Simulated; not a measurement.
# CdGa2Se4: properties at the relaxed cell

This session takes CdGa2Se4 and sets out to compute bands, density of states and charges and repeat the electronic structure at other levels of theory.

Computed with an electronic-structure code (DFT PBE, scalar-relativistic, plane waves, PAW, unless a step's input says otherwise).

2 further runs of the same task are left out: 2 set aside as unsound or not needed.

### 1 The system as given

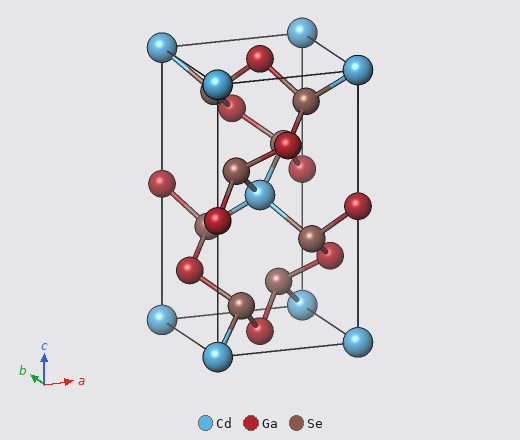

The starting structure, seen slightly off an axis (cadmium blue, gallium red, selenium brown). Atoms on the faces are drawn again on the opposite ones. The cell drawn here is the conventional one.

As a file:

```
Cd Ga Se
1.0
    -2.93382    2.93382    5.48968
     2.93382   -2.93382    5.48968
     2.93382    2.93382   -5.48968
Cd Ga Se
1 2 4
Direct
  0.00000 0.00000 0.00000
  0.75000 0.25000 0.50000
  0.50000 0.50000 0.00000
  0.39946 0.41035 0.53413
  0.58965 0.12378 0.98911
  0.87622 0.86533 0.46587
  0.13467 0.60054 0.01089
```

It is the result of an earlier relaxation at this level (volume 27.00 Å³/atom; gap on the mesh: 1.34 eV).

### 2 Electronic structure at the relaxed geometry

Input file input.yaml:

```yaml
crystal:
  lattice:
    - [-2.9338198962, 2.9338198962, 5.4896787701]
    - [2.9338198962, -2.9338198962, 5.4896787701]
    - [2.9338198962, 2.9338198962, -5.4896787701]
  atoms:
    - { symbol: Cd, position: [0.0, 0.0, 0.0] }
    - { symbol: Ga, position: [0.75, 0.25, 0.5] }
    - { symbol: Ga, position: [0.5, 0.5, 0.0] }
    - { symbol: Se, position: [0.3994593649, 0.4103513832, 0.5341284912] }
    - { symbol: Se, position: [0.5896486168, 0.1237771081, -0.0108920183] }
    - { symbol: Se, position: [0.8762228919, 0.8653308736, 0.4658715088] }
    - { symbol: Se, position: [0.1346691264, 0.6005406351, 1.0108920183] }
basis:
  ecutwfc: 420
kpoints:
  mp_grid: { grid: [8, 8, 8] }
  band_path:
    path:
      - [[0.0, 0.0, 0.0], [0.0, 0.0, 0.5], [0.25, 0.25, 0.25], [0.0, 0.5, 0.0], [0.0, 0.0, 0.0], [0.5, 0.5, -0.5], [0.32140244, 0.67859756, -0.32140244]]
      - [[-0.32140244, 0.32140244, 0.32140244], [0.0, 0.0, 0.0]]
      - [[0.0, 0.0, 0.5], [-0.14280488, 0.14280488, 0.5]]
      - [[0.5, 0.5, -0.14280488], [0.5, 0.5, -0.5]]
    npoints: 14
hamiltonian:
  xc: pbe
scf:
  occupations: { method: gaussian, width: 0.02 }
  n_extra_bands: 17
output:
  forces: true
  stress: true
  eigenvalues: true
  populations: true
  dos: { projected: true, de: 0.02, nscf_kmesh: { grid: [12, 12, 12] } }
  bader: true
  write_density: true
  write_potential: true
  elf: true
  volumetric_format: npy
```

Run with:

```sh
$ dft run input.yaml --threads 2 --pin off --max-ram 5120MiB --backend cpu --events-out ev --progress --plain --runs-dir out
```

The program printed:

```text
Warning: RAYON_NUM_THREADS=2 ignored (pool sized by the plan → 2); use --threads N
scf.n_extra_bands = 17 over 55 filled bands (N_el = 110.0): the run solves 72 bands
Engine: dft, aarch64-unknown-linux-gnu
Pseudopotentials: kind: paw
Pseudopotential: Cd, paw, valence charge 20, recommended cutoff 420 eV (normal), Cd.paw
Pseudopotential: Ga, paw, valence charge 13, recommended cutoff 420 eV (normal), Ga.paw
Pseudopotential: Se, paw, valence charge 16, recommended cutoff 420 eV (normal), Se.paw
Functional definition: PBE
  parameter kappa = 0.804
  parameter beta = 0.06672455060314922
  exchange = pbe_x(kappa = kappa, mu = beta*pi^2/3)
  correlation = pbe_c(beta = beta)
Crystal: 7 atoms, lattice volume = 189.005 Å³
Basis set: ecut = 420 eV, 3699 PW (Γ), exchange–correlation on 96×96×96 points (8 copies of the dense FFT grid, shifted against one another)
Bands: 72, of which v1, the nominal top of the filled ones, is band 55 counted from 1 (54 counted from 0)
Symmetry: 4 space group operations
Space group: I-4 (ITA 82), of the structure as read, at distance tolerance 5.7e-5 Å
k-points: 78 of 512 (time reversal used)
Non-local potential: Cd, projectors of the file, l = 0: 3, l = 1: 2, l = 2: 2, l = 3: 1
Non-local potential: Ga, projectors of the file, l = 0: 2, l = 1: 2, l = 2: 3, l = 3: 1
Non-local potential: Se, projectors of the file, l = 0: 2, l = 1: 2, l = 2: 3, l = 3: 1
PAW form: soft (Blöchl's): semilocal exchange-correlation on the pseudo side does not see the compensation charge
PAW one-centre angular grid: Cd, 590 points (default); XC on 64 Gauss nodes
PAW one-centre angular grid: Ga, 590 points (default); XC on 64 Gauss nodes
PAW one-centre angular grid: Se, 590 points (default); XC on 64 Gauss nodes
Initial density: superposition of atomic densities (neutral atoms: chi_scale 0, normalization atom), corrected by the library's trained network
Initial wavefunctions: pseudopotential atomic-orbital guess
Functional: x = pbe(κ = 0.804, μ = 0.2195149727645171), c = pbe(β = 0.06672455060314922)
SCF iter   1: F=—  HF=-37701.196466 eV  |F-HF|=—  |Δ(HF+E_count)|=         —  Δρ=6.65e-4  dr2=7.07e-4  ethr=1.77e-3  ⟨swp⟩=6.0  Hψ=20490  notcnv=0  defer=82
preconditioner: auto → Resta (q_TF=auto, 2.493 Å⁻¹)  ε∞=3.1  [insulator: Δε(μ)=1.340 eV  Ē_g=14.768 eV  σ=0.020 eV  W_gap=1.00  n_scr=60 (ndim 8)  ℏωp=21.3 eV  f_vac=0.144  D(μ)=0.00/eV (n_scr^D=0)  ε∞_Penn≈3.1]
SCF iter   2: F=—  HF=-37701.198749 eV  |F-HF|=—  |Δ(HF+E_count)|=   2.28e-3  Δρ=3.71e-4  dr2=1.90e-4  ethr=6.43e-7  ⟨swp⟩=3.0  Hψ=11201  notcnv=0  defer=542
SCF iter   3: F=—  HF=-37701.199000 eV  |F-HF|=—  |Δ(HF+E_count)|=   2.50e-4  Δρ=1.21e-4  dr2=2.40e-5  ethr=1.73e-7  ⟨swp⟩=2.0  Hψ=7191  notcnv=0  defer=542
SCF iter   4: F=—  HF=-37701.199014 eV  |F-HF|=—  |Δ(HF+E_count)|=   1.40e-5  Δρ=5.09e-5  dr2=6.82e-6  ethr=2.19e-8  ⟨swp⟩=2.0  Hψ=7191  notcnv=0  defer=542
SCF iter   5: F=—  HF=-37701.199018 eV  |F-HF|=—  |Δ(HF+E_count)|=   4.13e-6  Δρ=2.53e-5  dr2=1.46e-6  ethr=6.20e-9  ⟨swp⟩=2.0  Hψ=7191  notcnv=0  defer=542
SCF iter   6: F=—  HF=-37701.199019 eV  |F-HF|=—  |Δ(HF+E_count)|=   1.31e-6  Δρ=8.14e-6  dr2=1.22e-7  ethr=1.33e-9  ⟨swp⟩=2.0  Hψ=7191  notcnv=0  defer=542
SCF iter   7: F=-37701.199019 eV  HF=-37701.199019 eV  |F-HF|=1.38e-8  |Δ(HF+E_count)|=   9.45e-8  Δρ=2.34e-6  dr2=9.81e-9  ethr=9.09e-11  ⟨swp⟩=12.8  Hψ=39574  notcnv=0
SCF 1 converged in 7 iterations: F = -37701.199019 eV  dr2 = 9.81e-9
NSCF: frozen V_eff on 130 k-points
NSCF: frozen V_eff on 242 k-points
SCF converged after 7 iterations
Free energy (F): -37701.199019 eV
Harris-Foulkes:  -37701.199019 eV  (|F-HF|=1.38e-8)
Internal energy: -37701.199019 eV  (E = F + TS)
E sigma→0 (E₀):  -37701.199019 eV
Fermi energy:    6.757241 eV
--- Per-component energies (eV) ---
  E_band       = -2284.893988
  E_kinetic    = 1206.647281
  E_local      = -18640.495113  (includes V_loc(G=0)·N_el)
  E_nonlocal   = -1496.993165
  E_hartree    = 8933.089868
  E_xc         = -729.176043
  E_vxc        = -726.874631  (∫ρ·V_xc dr)
  E_paw        = -15709.954332  (= ΣΔE_a)
  E_vpaw       = -493.360786  (= ΣTr[D̂ρ^β])
  E_aug_tail   = -0.002605  (compensation charges beyond the density's cutoff)
  E_ewald      = -11264.314909
  E_smearing   = -0.000000  (= −TS)
  E_closure    = 0.000000  (closes the sum)
  Σ components = -37701.199019   (vs F -37701.199019, Δ=0.00e0)
--- Forces (eV/Å), atoms counted from 1 ---
  atom   1  Cd     0.00000000    -0.00000000     0.00000000
  atom   2  Ga    -0.00000000    -0.00000000     0.00000000
  atom   3  Ga     0.00000000     0.00000000     0.00000000
  atom   4  Se    -0.00127353     0.00104091     0.00043711
  atom   5  Se     0.00104091     0.00127353    -0.00043711
  atom   6  Se     0.00127353    -0.00104091     0.00043711
  atom   7  Se    -0.00104091    -0.00127353    -0.00043711
  max |Σ_I F_I| component: 1.82e-17 eV/Å
--- Stress (GPa, compression-positive) ---
       -0.007693      -0.000000      -0.000000
        0.000000      -0.007693      -0.000000
       -0.000000      -0.000000      -0.000598
  P = ⅓ Tr σ = -0.0053 GPa (-0.053 kbar)
--- Band table (eV; the first three rows and the last of 78) ---
  k-point 0: bands = ["-95.4253", "-56.5085", "-56.4849", "-56.4849", "-40.5663", "-40.5662", "-40.5662", "-40.5661", "-40.5644", "-40.5643", "-40.5641", "-40.5641", "-40.5042", "-40.5040", "-40.5040", "-40.5040", "-40.4722", "-40.4722", "-40.4721", "-40.4721", "-40.4603", "-40.4602", "-40.4601", "-40.4601", "-8.2896", "-8.2764", "-8.2764", "-8.1595", "-8.1475", "-8.1475", "-8.1133", "-8.1124", "-8.0970", "-8.0938", "-6.8490", "-5.5065", "-5.5065", "-5.4170", "-1.4159", "-1.3820", "-1.3652", "-1.3652", "-1.3482", "-0.1594", "1.4572", "3.0050", "3.1468", "3.1468", "3.2223", "3.9809", "4.5660", "4.5660", "6.0043", "6.0862", "6.0862", "7.4281", "9.1372", "9.3041", "10.7720", "11.2851", "11.2851", "11.8011", "12.0227", "12.0227", "13.6458", "14.1097", "14.1097", "14.1654", "14.4185", "16.6594", "16.7353", "17.0920"]
  k-point 1: bands = ["-95.4253", "-56.5085", "-56.4849", "-56.4849", "-40.5663", "-40.5662", "-40.5662", "-40.5661", "-40.5644", "-40.5643", "-40.5641", "-40.5641", "-40.5042", "-40.5041", "-40.5041", "-40.5040", "-40.4722", "-40.4722", "-40.4721", "-40.4721", "-40.4603", "-40.4602", "-40.4601", "-40.4601", "-8.2942", "-8.2743", "-8.2720", "-8.1610", "-8.1549", "-8.1474", "-8.1119", "-8.1113", "-8.0969", "-8.0942", "-6.7800", "-5.5604", "-5.5410", "-5.4200", "-1.4102", "-1.3956", "-1.3774", "-1.3662", "-1.3426", "-0.1082", "1.3985", "2.8925", "2.9963", "3.3399", "3.5150", "3.9094", "4.6033", "4.7343", "5.4223", "5.8776", "6.0521", "8.0812", "9.2225", "9.7424", "10.3773", "11.1984", "11.5212", "11.8112", "12.0064", "12.1023", "13.4122", "13.8763", "14.0728", "14.8202", "15.0491", "15.7145", "16.3076", "16.4483"]
  k-point 2: bands = ["-95.4253", "-56.5085", "-56.4849", "-56.4849", "-40.5663", "-40.5662", "-40.5662", "-40.5661", "-40.5643", "-40.5642", "-40.5641", "-40.5641", "-40.5041", "-40.5041", "-40.5041", "-40.5040", "-40.4722", "-40.4722", "-40.4721", "-40.4721", "-40.4602", "-40.4602", "-40.4602", "-40.4601", "-8.3023", "-8.2701", "-8.2619", "-8.1752", "-8.1617", "-8.1473", "-8.1106", "-8.1077", "-8.0965", "-8.0955", "-6.5911", "-5.6905", "-5.6135", "-5.4539", "-1.4440", "-1.3871", "-1.3749", "-1.3698", "-1.3365", "0.0089", "1.1518", "2.6796", "3.0154", "3.5319", "3.8936", "4.0263", "4.6296", "4.8992", "5.1835", "5.5413", "5.9491", "8.7819", "9.2433", "9.7515", "10.6338", "11.1757", "11.4930", "11.8014", "12.1863", "12.4202", "12.9548", "13.8464", "14.3101", "14.5188", "15.0381", "15.5088", "15.9225", "16.0116"]
  k-point 77: bands = ["-95.4253", "-56.5085", "-56.4849", "-56.4849", "-40.5663", "-40.5662", "-40.5662", "-40.5661", "-40.5643", "-40.5643", "-40.5641", "-40.5641", "-40.5042", "-40.5040", "-40.5040", "-40.5040", "-40.4723", "-40.4721", "-40.4721", "-40.4721", "-40.4603", "-40.4601", "-40.4601", "-40.4601", "-8.2794", "-8.2794", "-8.2599", "-8.2145", "-8.1411", "-8.1411", "-8.1163", "-8.1064", "-8.0965", "-8.0947", "-6.2975", "-6.1076", "-5.5239", "-5.5239", "-1.5050", "-1.3997", "-1.3997", "-1.3808", "-1.3594", "0.5727", "0.8123", "2.8964", "3.6673", "3.6673", "3.9059", "4.6465", "4.7548", "4.8981", "4.8981", "5.3948", "5.3948", "8.7146", "8.8098", "9.2843", "9.2843", "9.6993", "10.0505", "10.9645", "12.5863", "13.4201", "13.4201", "14.0606", "14.3701", "14.3701", "15.2565", "16.2061", "16.5748", "17.3672"]
--- Löwdin populations: 7 sites ---
  site symbol       q [e]
     0     Cd     18.7817
     1     Ga     12.8276
     2     Ga     12.8109
     3     Se     16.3038
     4     Se     16.3038
     5     Se     16.3038
     6     Se     16.3038
  spilling = 0.003316 (of n_electrons = 110.000000)
--- Bader charges: 7 sites ---
  site symbol  charge [e]  shift [e]
     0     Cd      0.7148     0.0021
     1     Ga      0.9680     0.0010
     2     Ga      0.9691     0.0010
     3     Se     -0.6630     0.0000
     4     Se     -0.6630     0.0000
     5     Se     -0.6630     0.0000
     6     Se     -0.6630     0.0000
  estimated error of the sums over rays = 3.6e-4 e
```

Wall time 5.4 min (2 threads of Arm Neoverse V1, shared host); peak memory 1.9 GiB.

Per atom:

| atom | Löwdin electrons | Bader charge (e) | Bader volume (Å³) |
| --- | --- | --- | --- |
| Cd1 | 18.78 | +0.71 | 23.1 |
| Ga2 | 12.83 | +0.97 | 15.9 |
| Ga3 | 12.81 | +0.97 | 16.1 |
| Se4 | 16.30 | -0.66 | 33.5 |
| Se5 | 16.30 | -0.66 | 33.5 |
| Se6 | 16.30 | -0.66 | 33.5 |
| Se7 | 16.30 | -0.66 | 33.5 |

The Löwdin counts miss 0.36 of the 110 electrons, which the atomic orbitals do not span, so they are no charges.

From bands.tsv, the levels nearest the gap at the path's corners, in eV from the valence-band top:

```tsv
point	band 52	band 53	band 54	band 55	band 56	band 57	band 58	band 59
Γ	-1.52	-0.08	0.00	0.00	1.34	3.05	3.22	4.69
X	-0.80	-0.58	-0.39	-0.29	2.07	2.45	3.61	4.87
P	-0.76	-0.75	-0.53	-0.48	2.64	2.76	2.93	4.84
N	-1.26	-0.91	-0.83	-0.29	3.11	3.48	4.02	4.55
Γ	-1.52	-0.08	0.00	0.00	1.34	3.05	3.22	4.69
M	-1.19	-1.19	-0.69	-0.69	2.63	2.72	3.20	3.20
S	-1.31	-1.18	-0.51	-0.32	2.90	3.34	3.62	3.97
S0	-1.31	-1.18	-0.51	-0.32	2.90	3.34	3.62	3.97
Γ	-1.52	-0.08	0.00	0.00	1.34	3.05	3.22	4.69
X	-0.80	-0.58	-0.39	-0.29	2.07	2.45	3.61	4.87
R	-0.87	-0.63	-0.58	-0.37	2.38	2.71	3.81	4.87
G	-0.87	-0.63	-0.58	-0.37	2.38	2.71	3.81	4.87
M	-1.19	-1.19	-0.69	-0.69	2.63	2.72	3.20	3.20
```

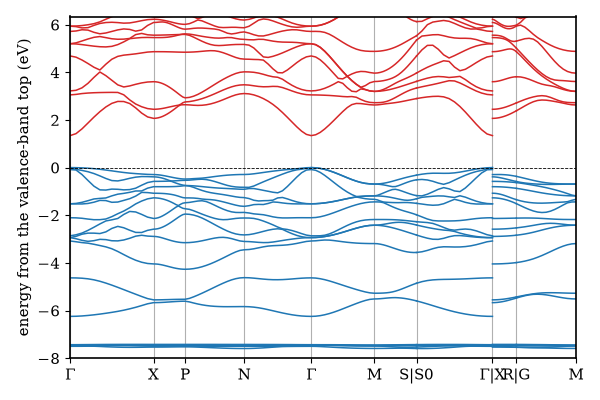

Bands along the path; filled bands blue, empty bands red. Deeper bands lie below the window drawn.

Counts of states by energy window (eV from the valence-band top), total and by projection:

```
from  to  total  Cd 4d  Ga 4s  Ga 4p  Se 4p
  -7  -6   0.30   0.01   0.15   0.00   0.12
  -6  -5   2.49   0.07   1.03   0.09   1.09
  -5  -4   1.43   0.03   0.40   0.08   0.67
  -4  -3   2.27   0.02   0.04   0.32   1.42
  -3  -2   5.59   0.04   0.06   1.10   4.04
  -2  -1   6.03   0.06   0.04   0.62   5.04
  -1   0   5.88   0.07   0.03   0.21   5.34
   0   1   0.02   0.00   0.00   0.00   0.02
   1   2   0.05   0.00   0.01   0.00   0.02
   2   3   2.43   0.00   0.77   0.21   1.03
   3   4   4.00   0.00   0.58   0.84   1.27
   4   5   3.10   0.00   0.07   1.45   0.61
   5   6   4.52   0.00   0.08   1.84   0.82
   6   7   5.58   0.00   0.06   1.68   0.78
```

A further 86 or so states lie below the table's range.

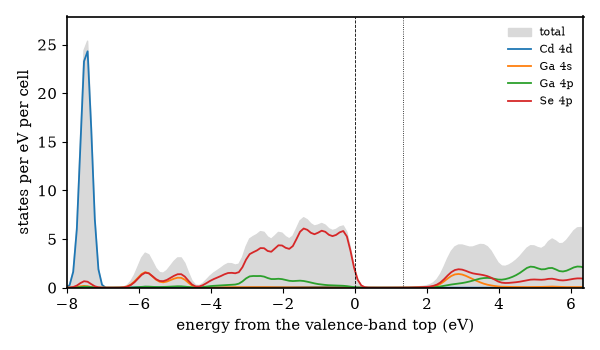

Total and projected density of states, smoothed over about 0.40 eV. The dotted line marks the lowest empty level found on the path.

The maps below are laid out on this run's own conventional cell (a, b, c = 5.868, 5.868, 10.979 Å).

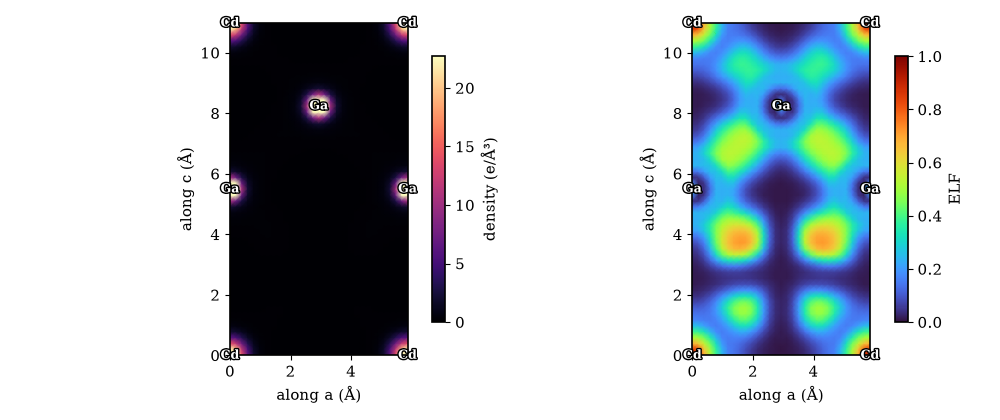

Density (left) and ELF (right) in a lattice plane of the grid's cell (edges 5.87 and 10.98 Å, at 0.000 of the third edge), which holds Cd and Ga. Only atoms in the plane are labelled; the density scale stops at 22.70 e/Å³. Both are smooth fields of the valence electrons: close to the nuclei they are not physical.

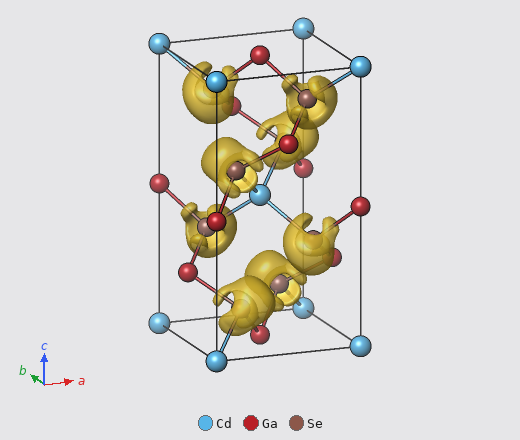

Surface of ELF = 0.77, drawn in one cell.

Outside the cores ELF peaks at 0.89 beside Se, off the lines to its neighbours, 0.9 Å from Se; 0.83 in the shell around Se, 0.9 Å from Se; 0.83 on the Se–Cd line, 0.9 Å from Se.

(Part 1 of 4 ends here.)
